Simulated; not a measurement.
Single-point calculation, with input and output: RuP2

RuP2 (Pnnm, 6 atoms in the cell), computed with DFT, r2SCAN, dispersion d4, plane waves, PAW, no spin polarisation.

The structure derives from an entry of the Crystallography Open Database. Figures and captions count atoms from 1; the log counts them from 0 in places.

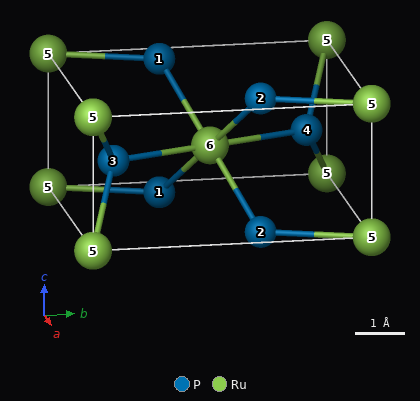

**Figure 1.** The structure (ball-and-stick view of the cell of the calculation, seen slightly off an axis; atoms are numbered from 1 in the order of the input). An atom can appear more than once, as a periodic image. Near neighbours in the periodic cell (some may lie outside the picture): P has 1 P at 2.23 Å and 3 Ru at 2.34 to 2.37 Å; Ru has 6 P at 2.34 to 2.37 Å.

Input file:
```yaml
crystal:
  lattice:
    - [5.112886104143, -2.673488799541e-33, 2.005116599656e-33]
    - [-3.078203455711e-33, 5.88771897251, 2.567477124611e-19]
    - [1.124995455414e-33, 1.251119422362e-19, 2.87499983407]
  atoms:
    - { symbol: P, position: [0.1618078397829, 0.3724702840212, -2.616852572782e-20] }
    - { symbol: P, position: [0.8381921602171, 0.6275297159788, 2.616852572782e-20] }
    - { symbol: P, position: [0.6618078397829, 0.1275297159788, 0.5] }
    - { symbol: P, position: [0.3381921602171, 0.8724702840212, 0.5] }
    - { symbol: Ru, position: [-5.796839969682e-70, 6.134272866138e-21, -8.156630584998e-56] }
    - { symbol: Ru, position: [0.5, 0.5, 0.5] }
basis:
  ecutwfc: 420
  ecutrho_ratio: 4
kpoints:
  mp_grid: { grid: [6, 4, 8] }
hamiltonian:
  xc: r2scan
  dispersion: d4
scf:
  occupations: { method: gaussian, width: 0.05 }
output:
  forces: true
  stress: true
```

Run on 4 threads of Arm Neoverse V1, 24 GiB of memory available, shared host.

Run as:
```bash
dft run input.yaml --threads 4 --pin off --max-ram 8192MiB --backend cpu --events-out ev --progress --plain --runs-dir out
```

What the program printed:
```
Warning: basis.ecutwfc = 420 eV is below the records' recommended 500 eV, and the density's cutoff is lower with it unless basis.ecutrho_ratio is high enough to keep the records' density cutoff: compare with a run at a higher cutoff
Warning: basis.ecutrho_ratio = 4 (ecutrho = 1680 eV) is below the records' recommended 2000 eV
Engine: dft, aarch64-unknown-linux-gnu
Pseudopotentials: kind: paw
Pseudopotential: P, paw, valence charge 5, recommended cutoff 500 eV (meta_gga), P.paw
Pseudopotential: Ru, paw, valence charge 16, recommended cutoff 500 eV (meta_gga), Ru.paw
Functional definition: r2SCAN
  parameter k0 = 0.174
  parameter k1 = 0.065
  parameter a1 = 4.9479
  exchange = r2scan_x(k0 = k0, k1 = k1, a1 = a1)
  correlation = r2scan_c
Crystal: 6 atoms, lattice volume = 86.547 Å³
Basis set: ecut = 420 eV, 1671 PW (Γ), exchange–correlation on 144×160×80 points (64 copies of the dense FFT grid, shifted against one another)
Bands: 32, of which v1, the nominal top of the filled ones, is band 26 counted from 1 (25 counted from 0)
Symmetry: 8 space group operations
Space group: Pnnm (ITA 58), of the structure as read, at distance tolerance 4.4e-5 Å
k-points: 60 of 192
Non-local potential: P, projectors of the file, l = 0: 2, l = 1: 2, l = 2: 2
Non-local potential: Ru, projectors of the file, l = 0: 3, l = 1: 2, l = 2: 2, l = 3: 1
PAW form: soft (Blöchl's): semilocal exchange-correlation on the pseudo side does not see the compensation charge
PAW frozen core: P, regenerated for the run's functional (the file was generated under x = pbe(κ = 0.804, μ = 0.2195149727645171), c = pbe(β = 0.06672455060314922))
PAW frozen core: Ru, regenerated for the run's functional (the file was generated under x = pbe(κ = 0.804, μ = 0.2195149727645171), c = pbe(β = 0.06672455060314922))
PAW one-centre angular grid: P, 302 points (default); XC on 160 Gauss nodes
PAW one-centre angular grid: Ru, 590 points (default); XC on 160 Gauss nodes
Initial density: superposition of atomic densities (neutral atoms: chi_scale 0, normalization atom), corrected by the library's trained network
Initial wavefunctions: pseudopotential atomic-orbital guess
Functional: x = r2scan, c = r2scan; τ floored in thin density (d = 2e-4 eV/Å³)
SCF iter   1: F=—  HF=-14823.203013 eV  |F-HF|=—  |Δ(HF+E_count)|=         —  Δρ=9.33e-3  dr2=8.67e-2  dr2_τ=9.24e-2  ethr=1.77e-3  ⟨swp⟩=7.7  Hψ=9280  notcnv=0
preconditioner: auto → Resta (q_TF=auto, 2.506 Å⁻¹)  ε∞=9.6  [insulator: Δε(μ)=0.585 eV  Ē_g=8.182 eV  σ=0.050 eV  W_gap=1.00  n_scr=22 (ndim 8)  ℏωp=23.9 eV  f_vac=0.000  D(μ)=0.00/eV (n_scr^D=0)  ε∞_Penn≈9.6]
SCF iter   2: F=—  HF=-14823.287063 eV  |F-HF|=—  |Δ(HF+E_count)|=   8.40e-2  Δρ=5.74e-3  dr2=1.27e-2  dr2_τ=2.81e-3  ethr=1.67e-4  ⟨swp⟩=2.0  Hψ=3547  notcnv=0  defer=104
SCF iter   3: F=—  HF=-14823.288228 eV  |F-HF|=—  |Δ(HF+E_count)|=   1.17e-3  Δρ=2.80e-3  dr2=4.08e-3  dr2_τ=1.82e-4  ethr=2.45e-5  ⟨swp⟩=2.2  Hψ=3325  notcnv=0  defer=44
automatic band count: iteration 3 solves 31 bands in place of 32: the levels show a gap, and the empty bands left out lie too high to hold charge; the band table lists the bands solved (type scf.n_extra_bands for more)
SCF iter   4: F=—  HF=-14823.288787 eV  |F-HF|=—  |Δ(HF+E_count)|=   5.58e-4  Δρ=3.28e-4  dr2=6.71e-5  dr2_τ=7.51e-6  ethr=7.85e-6  ⟨swp⟩=2.5  Hψ=3113  notcnv=0  defer=44
SCF iter   5: F=—  HF=-14823.288825 eV  |F-HF|=—  |Δ(HF+E_count)|=   3.83e-5  Δρ=8.10e-5  dr2=5.67e-6  dr2_τ=2.56e-7  ethr=1.29e-7  ⟨swp⟩=2.2  Hψ=2928  notcnv=0  defer=44
SCF iter   6: F=—  HF=-14823.288828 eV  |F-HF|=—  |Δ(HF+E_count)|=   3.32e-6  Δρ=1.66e-5  dr2=2.39e-7  dr2_τ=5.20e-8  ethr=1.09e-8  ⟨swp⟩=2.0  Hψ=2927  notcnv=0  defer=44
SCF iter   7: F=-14823.288828 eV  HF=-14823.288828 eV  |F-HF|=8.13e-9  |Δ(HF+E_count)|=   1.98e-9  Δρ=3.54e-6  dr2=1.41e-8  dr2_τ=1.30e-9  ethr=1.92e-10  ⟨swp⟩=4.1  Hψ=6754  notcnv=0
SCF 1 converged in 7 iterations: F = -14823.288828 eV  dr2 = 1.41e-8
  greatest PAW one-centre occupation: 0.996 electrons in one spin orbital (limit 2), on the Ru atom at site 5 (counted from 0), in its partial waves of l = 1
SCF converged after 7 iterations
Free energy (F): -14823.288828 eV
Harris-Foulkes:  -14823.288828 eV  (|F-HF|=8.13e-9)
Internal energy: -14823.288828 eV  (E = F + TS)
E sigma→0 (E₀):  -14823.288828 eV
Fermi energy:    14.071092 eV
--- Per-component energies (eV) ---
  E_band       = -280.263765
  E_kinetic    = 1320.156289
  E_local      = -4207.325372  (includes V_loc(G=0)·N_el)
  E_nonlocal   = 815.735991
  E_hartree    = 1516.125038
  E_xc         = -607.755552
  E_vxc        = -802.946746  (∫ρ·V_xc dr)
  E_paw        = -9260.919280  (= ΣΔE_a)
  E_vpaw       = -488.044847  (= ΣTr[D̂ρ^β])
  E_aug_tail   = -0.000357  (compensation charges beyond the density's cutoff)
  E_vtau       = 49.919399  (kinetic-family band-sum trace: ∫τ·v_τ [+ j·A + Jᵃ·Aᵃ] dr)
  E_ewald      = -4397.224817
  E_disp       = -1.095490  (pairwise vdW)
  E_core_change = -0.985280  (= ΣΔE_core)
  E_smearing   = -0.000000  (= −TS)
  E_closure    = -0.000000  (closes the sum)
  Σ components = -14823.288828   (vs F -14823.288828, Δ=0.00e0)
--- Forces (eV/Å), atoms counted from 1 ---
  atom   1  P      0.06914157     0.12568597    -0.00000000
  atom   2  P     -0.06914157    -0.12568597     0.00000000
  atom   3  P      0.06914157    -0.12568597    -0.00000000
  atom   4  P     -0.06914157     0.12568597     0.00000000
  atom   5  Ru     0.00000000     0.00000000     0.00000000
  atom   6  Ru     0.00000000    -0.00000000     0.00000000
  max |Σ_I F_I| component: 2.78e-17 eV/Å
--- Stress (GPa, compression-positive) ---
       -0.515880      -0.000000       0.000000
       -0.000000       0.251200       0.000000
        0.000000       0.000000       0.727427
  P = ⅓ Tr σ = 0.1542 GPa (1.542 kbar)
```

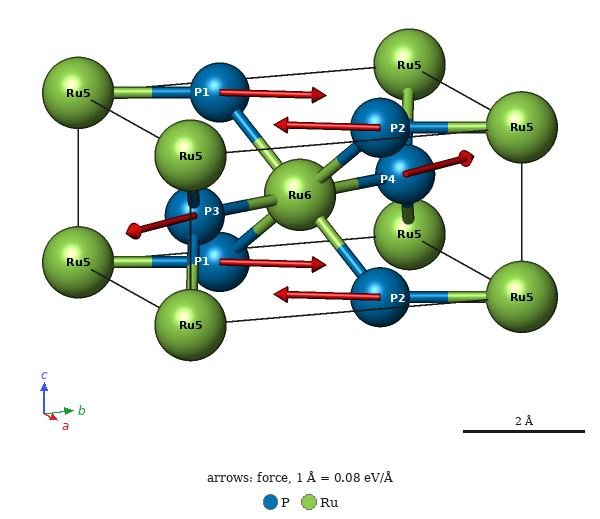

**Figure 2.** Forces on the atoms as red arrows (ball-and-stick view of the cell of the calculation, seen slightly off an axis; atoms are numbered from 1 in the order of the input). The largest act on all 4 P atoms (0.14 eV/Å). The geometry is not a stationary point of this energy.

Key numbers:

| quantity | value |
| --- | --- |
| outcome | converged |
| space group (tolerance 0.01 Å) | Pnnm (58) |
| electrons treated | 52 |
| free energy | −14823.2888 eV |
| Fermi energy | 14.071 eV |
| pressure | 0.15 GPa |
| largest force (length of the vector) | 0.143 eV/Å |
| wall time | 5.4 s (CPU time 19 s) |
| peak memory | 0.55 GiB |

Settings chosen away from the usual ones: hamiltonian.xc = "r2scan", hamiltonian.dispersion = "d4". The program warns: the cutoff is below the recommended one.
